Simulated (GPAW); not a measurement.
# Ta2N (P-3m1) in GPAW: equation of state

How stiff is Ta2N in PBE, and what volume does it want? The cell is scaled to several volumes.

Program: GPAW 26.7.0. These are calculated values, not measurements. Logs are shortened: lines on timing, memory, paths and dates and some standing lists are left out, and cuts for length are marked. The log counts tension as positive stress, the text compression.

## (1) The crystal as given

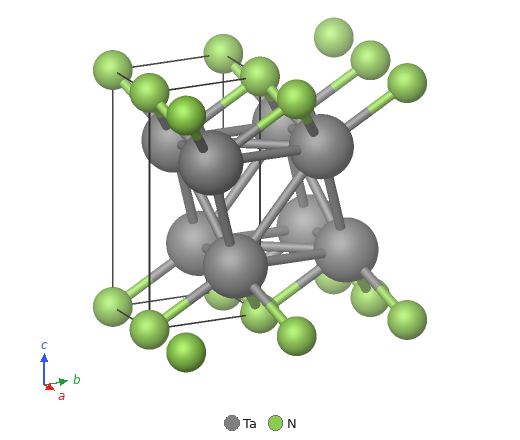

The structure, seen slightly off an axis (tantalum grey, nitrogen green).

The cell comes from a database or a generator and needn't be the stable form of this composition.

## (2) Equation of state, PBE

run.py

```python
from ase.eos import EquationOfState
from ase.io import Trajectory, read
from ase.units import GPa
from gpaw import GPAW, PW

atoms = read('POSCAR')

traj = Trajectory('eos.traj', 'w')
volumes, energies = [], []
for x in [0.94, 0.96, 0.98, 1.0, 1.02, 1.04, 1.06]:
    a = atoms.copy()
    a.set_cell(atoms.cell * x**(1 / 3), scale_atoms=True)
    calc = GPAW(mode=PW(800),
                xc='PBE',
                kpts={'size': (10, 10, 6), 'gamma': True},
                occupations={'name': 'fermi-dirac', 'width': 0.05},
                nbands=30,
                convergence={'density': 1e-05, 'energy': 1e-05},
                maxiter=150,
                txt=f'eos-{x:.2f}.txt')
    a.calc = calc
    energies.append(a.get_potential_energy(force_consistent=True))
    volumes.append(a.get_volume())
    p = -a.get_stress()[:3].mean() / GPa
    calc.write(f'eos-{x:.2f}.gpw')
    traj.write(a)
    print(f'{x:.2f} {volumes[-1]:10.4f} A^3 {energies[-1]:14.6f} eV {p:9.3f} GPa', flush=True)

v0, e0, B = EquationOfState(volumes, energies, eos='birchmurnaghan').fit()
print(f'V0 = {v0:.4f} A^3, E0 = {e0:.6f} eV, B0 = {B / GPa:.2f} GPa')
```

POSCAR

```
Ta2N
1.0
    3.1128615060      0.0000000000      0.0000000000
   -1.5564307530      2.6958171426      0.0000000000
    0.0000000000      0.0000000000      4.8698410000
Ta N
2 1
Direct
    0.3333333333      0.6666666667      0.2547110000
    0.6666666667      0.3333333333      0.7452890000
    0.0000000000      0.0000000000      0.0000000000
```

Potentials or basis: GPAW PAW data sets (gpaw-data 1.2.1), pw.

Command:

```
OMP_NUM_THREADS=1 python run.py
```

Log:

```text
__  _  _
 | _ |_)|_||  |
 |__||  | ||/\| - 26.7.0

Input parameters:
  mode=PW(ecut=800.0),
  convergence={'density': 1e-05, 'energy': 1e-05},
  kpts=MonkhorstPack(size=(10, 10, 6), gamma=True),
  maxiter=150,
  nbands=30,
  occupations=Occupations(name='fermi-dirac', width=0.05),
  xc=XC(name='PBE')

Diagonalizing LCAO Hamiltonian
Converting LCAO to pw mode

            Ta

         Ta

       N

Atoms  # Å, Bohr magnetons
|   | symbol |         x |        y |        z |    initial magnetic moments |
|---|--------|-----------|----------|----------|-----------------------------|
| 0 |     Ta | -0.000000 | 1.772922 | 1.223638 | ( 0.0000,  0.0000,  0.0000) |
| 1 |     Ta |  1.535395 | 0.886461 | 3.580386 | ( 0.0000,  0.0000,  0.0000) |
| 2 |      N |  0.000000 | 0.000000 | 0.000000 | ( 0.0000,  0.0000,  0.0000) |

Unit cell  # Å
| periodic |         x |        y |        z |  lengths |     angles |
|----------|-----------|----------|----------|----------|------------|
|      yes |  3.070791 | 0.000000 | 0.000000 | 3.070791 |  90.000000 |
|      yes | -1.535395 | 2.659383 | 0.000000 | 3.070791 |  90.000000 |
|      yes |  0.000000 | 0.000000 | 4.804024 | 4.804024 | 120.000000 |

Number of symmetries: 12
Symmetry operations  # r_c * U_cc + t_c -> r_c
|    | kind |            matrix            |
|----|------|------------------------------|
|  0 |  σ   |  1, 1, 0,  0,-1, 0,  0, 0, 1 |
|  1 |  S6  |  1, 1, 0, -1, 0, 0,  0, 0,-1 |
|  2 |  E   |  1, 0, 0,  0, 1, 0,  0, 0, 1 |
|  3 |  C2  |  1, 0, 0, -1,-1, 0,  0, 0,-1 |
|  4 |  C2  |  0, 1, 0,  1, 0, 0,  0, 0,-1 |
|  5 |  C3  |  0, 1, 0, -1,-1, 0,  0, 0, 1 |
|  6 |  S6  |  0,-1, 0,  1, 1, 0,  0, 0,-1 |
|  7 |  σ   |  0,-1, 0, -1, 0, 0,  0, 0, 1 |
|  8 |  σ   | -1, 0, 0,  1, 1, 0,  0, 0, 1 |
|  9 |  i   | -1, 0, 0,  0,-1, 0,  0, 0,-1 |
| 10 |  C3  | -1,-1, 0,  1, 0, 0,  0, 0, 1 |
| 11 |  C2  | -1,-1, 0,  0, 1, 0,  0, 0,-1 |

BZ-sampling:
  Number of BZ points: 600
  Number of IBZ points: 72

  Monkhorst-Pack size: [10, 10, 6]
  Monkhorst-Pack shift: [0.05, 0.05, 0.08333333333333333]

K-points  # in reciprocal-cell coordinates
|     |                                coordinates |     weight |
|-----|--------------------------------------------|------------|
|   0 | (  0.00000000,   0.00000000,   0.00000000) | 0.00166667 |
|   1 | (  0.00000000,   0.00000000,   0.16666667) | 0.00333333 |
|   2 | (  0.00000000,   0.00000000,   0.33333333) | 0.00333333 |
|   3 | (  0.00000000,   0.00000000,   0.50000000) | 0.00166667 |
|   4 | (  0.10000000,   0.00000000,  -0.33333333) | 0.01000000 |
|   5 | (  0.10000000,   0.00000000,  -0.16666667) | 0.01000000 |
|   6 | (  0.10000000,   0.00000000,   0.00000000) | 0.01000000 |
|   7 | (  0.10000000,   0.00000000,   0.16666667) | 0.01000000 |
|   8 | (  0.10000000,   0.00000000,   0.33333333) | 0.01000000 |
|   9 | (  0.10000000,   0.00000000,   0.50000000) | 0.01000000 |
| ... |                                            |            |
|  71 | (  0.50000000,   0.50000000,   0.50000000) | 0.00500000 |

Plane wave coefficients: 2041
Cutoff: 800.0 eV

Spin-components: 1 (collinear spins)
Bands:           30
Projectors:      17
Spin-degeneracy: 2
Datatype:        complex128

Density:
  Valence electrons: 31.0
  Components: 1
  Grid points: [21 21 32]
  Charge: 0.0  # |e|

Potential:
  Grid points: [21 21 32]

species:
  Ta:
    name:    Tantalum
    Z:       73.0
    valence: 13
    core:    60
    charge:  0.0  # [|e|]
    compensation charges:
      type: gauss
      rc: 0.42  # [Å]
      lmax: 2
    cutoffs:
      filter: 2.36  # [Å]
      core: 3.45  # [Å]
    projectors
    | kind |    occ | energy [eV] | rcut [Å] |
    |------|--------|-------------|----------|
    |   5s |  2.000 |     -72.790 |    1.365 |
    |   6s |  2.000 |      -5.429 |    1.365 |
    |   5p |  6.000 |     -39.427 |    1.349 |
    |   6p |  0.000 |      -1.396 |    1.349 |
    |   5d |  3.000 |      -3.603 |    1.307 |
    |    d |        |      23.609 |    1.307 |

    Using partial waves for Ta as LCAO basis

  N:
    name:    Nitrogen
    Z:       7.0
    valence: 5
    core:    2
    charge:  0.0  # [|e|]
    compensation charges:
      type: gauss
      rc: 0.18  # [Å]
      lmax: 2
    cutoffs:
      filter: 1.11  # [Å]
      core: 0.96  # [Å]
    projectors
    | kind |    occ | energy [eV] | rcut [Å] |
    |------|--------|-------------|----------|
    |   2s |  2.000 |     -18.583 |    0.603 |
    |   2p |  3.000 |      -7.089 |    0.529 |
    |    s |        |       8.629 |    0.603 |
    |    p |        |      20.123 |    0.529 |
    |    d |        |       0.000 |    0.577 |

    Using partial waves for N as LCAO basis

Reference energy: -849826.604306  # eV

eigensolver:
  PPCG
  Converge bands: occupied
  niter=2

density mixing:
  MSR1-Mixer
  Pratt-step length: 0.05
  Maximum mixing coefficient: 0.75
  Old densities: 10
  SVD Regularization: 0.005
  Good broyden scale: 1.0
  Trust region scale: 1.0
  Backstep threshold: 4.0
  History deletion threshold: 6.0
  Fourier metric: weight=20.0, sigma=0.015

occupation numbers:
  Fermi-Dirac:
    width: 0.0500  # eV

poisson solver:
  ecut: 6400.0  # eV

xc functional:
[... 9 lines left out ...]
|iter     | |      energy | eigst |  dens |
|---------|-|-------------|-------|-------|
|iter:   1| |  -32.124333 | +0.14 |       |
|iter:   2| |  -31.642083 | -2.19 | -1.06 |
|iter:   3| |  -30.526010 | -1.59 | -1.11 |
|iter:   4| |  -30.525014 | -2.78 | -1.67 |
|iter:   5| |  -30.531761 | -3.25 | -1.95 |
|iter:   6| |  -30.532698 | -3.96 | -2.36 |
|iter:   7| |  -30.532784 | -5.20 | -3.06 |
|iter:   8| |  -30.532786c| -7.04 | -3.90 |
|iter:   9| |  -30.532787c| -7.76c| -4.35 |
|iter:  10| |  -30.532787c| -8.75c| -5.31c|

Converged in 10 steps
Energy contributions relative to reference atoms: (reference = -849826.604306)

Energy contributions:
  Kinetic:          38.505242
  Coulomb:         -39.164522
  Zero:             -0.328407
  External:          0.000000
  Xc:              -29.538553
  Entropy:          -0.013094
  Spinorbit:         0.000000
  ----------------------------
  Free energy:     -30.539334
  Extrapolated:    -30.532787

dipole moment: (-3.811415, -6.601564, -11.925352)  # |e|*Ang

Fermi level: 14.013
Eigenvalues  # (at kpt = [0.000, 0.000, 0.000])
| band index |      eig [eV] | occ [0-2] |
|------------|---------------|-----------|
|          0 |       -54.363 |     2.000 |
|        ... |               |           |
|          8 |        -3.596 |     2.000 |
|          9 |         5.392 |     2.000 |
|         10 |         7.774 |     2.000 |
|         11 |         7.774 |     2.000 |
|         12 |         9.098 |     2.000 |
|         13 |        13.326 |     2.000 |
[... 8 lines left out ...]
|         22 |        21.099 |     0.000 |
|         23 |        21.099 |     0.000 |
|        ... |               |           |
|         29 |        32.054 |     0.000 |

No gap
No difference between direct/indirect transitions

Stress tensor  # eV/Ang^3
|         x |         y |         z |
|-----------|-----------|-----------|
| -0.067311 |  0.000000 |  0.000000 |
|  0.000000 | -0.067311 | -0.000000 |
|  0.000000 | -0.000000 | -0.077825 |

# Writing to eos-0.96.gpw (mode='')
```

stdout:

```text
0.94    38.4143 A^3     -30.461377 eV    18.624 GPa
0.96    39.2316 A^3     -30.539334 eV    11.346 GPa
0.98    40.0489 A^3     -30.581942 eV     4.806 GPa
1.00    40.8663 A^3     -30.592917 eV    -1.069 GPa
1.02    41.6836 A^3     -30.575403 eV    -6.348 GPa
1.04    42.5009 A^3     -30.532378 eV   -11.090 GPa
1.06    43.3182 A^3     -30.466320 eV   -15.348 GPa
V0 = 40.7584 A^3, E0 = -30.593163 eV, B0 = 281.83 GPa
```

It took 6.9 min on 1 thread of Intel Xeon Platinum 8488C (Sapphire Rapids), shared host; peak memory 0.45 GiB.

What came out:

- Equilibrium volume: 13.59 Å³/atom
- Bulk modulus at fixed shape and positions: 282 GPa
- Pressure derivative of the bulk modulus: 4.4

Energy against volume, from the lowest point:
```csv
volume (Å³/atom),energy (meV/atom)
12.805,43.85
13.077,17.86
13.350,3.66
13.622,0.00
13.895,5.84
14.167,20.18
14.439,42.20
```

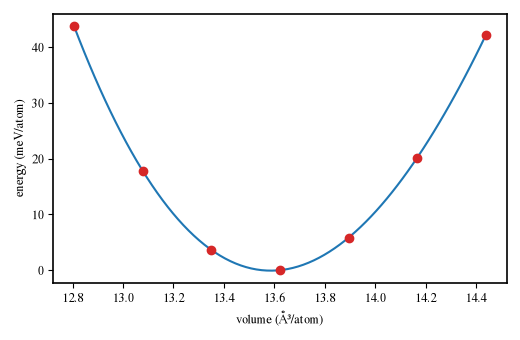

Energy against volume with the fitted curve.

Caveat: the cell was scaled at fixed shape and fractional positions, which overstates the stiffness of a crystal with free parameters, most of all of layers and chains. Spin-orbit coupling is left out, which matters for the levels of Ta.
